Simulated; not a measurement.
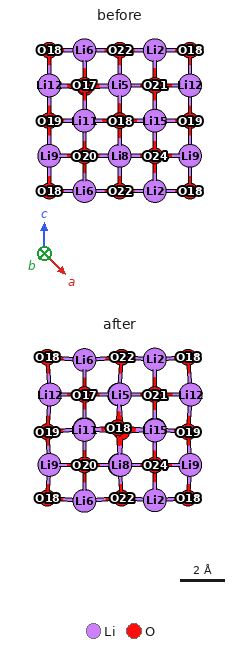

The structure of a defect cell of composition Li$_{16}$O$_{9}$ before (top) and after (bottom) a relaxation, at one scale.

The picture is a ball-and-stick view of the atoms within 5.0 Å of the atom that moves most (axes of the conventional cell (2 times the calculation's cell)), seen along the b axis. Lengths and directions refer to the drawn axes.

Case: O interstitial, charge +0, atoms relaxed.

These are results of DFT PBE, scalar-relativistic, plane waves, PAW, not measurements. Settings: plane-wave cutoff 420 eV; k-point mesh 2 × 2 × 2; occupations gaussian; smearing width 0.02 eV; no spin polarisation; atoms relaxed in a fixed cell; force threshold 0.02 eV/Å; at most 60 steps.

What changed between the two?

The atom that moves furthest is an O atom (0.14 Å along +a). Largest moves by element: O 0.14 Å, Li 0.04 Å. The lattice vectors keep their values. Some distances before and after: Li–O 2.088 → 1.962 Å, Li–O 2.039 → 1.962 Å, Li–O 2.003 → 1.933 Å, Li–O 2.003 → 2.071 Å. Among the angles between lasting bonds that change: O–Li–O 67.8° → 74.6°, O–Li–O 69.1° → 74.6°, O–Li–O 70.4° → 74.6°. Over 3 geometry steps the energy falls by 0.839 eV per cell of the calculation. The largest force component goes from 2.1 to 0.0032 eV/Å. The run took 7.2 s on 4 threads of Arm Neoverse V2, with other jobs on the host, peak memory 0.69 GiB.

Limits of the set-up: the k-point mesh may be coarse for a cell with partly filled bands; the periodic images lie only 6.5 Å apart, so the values are limited by the cell's size.
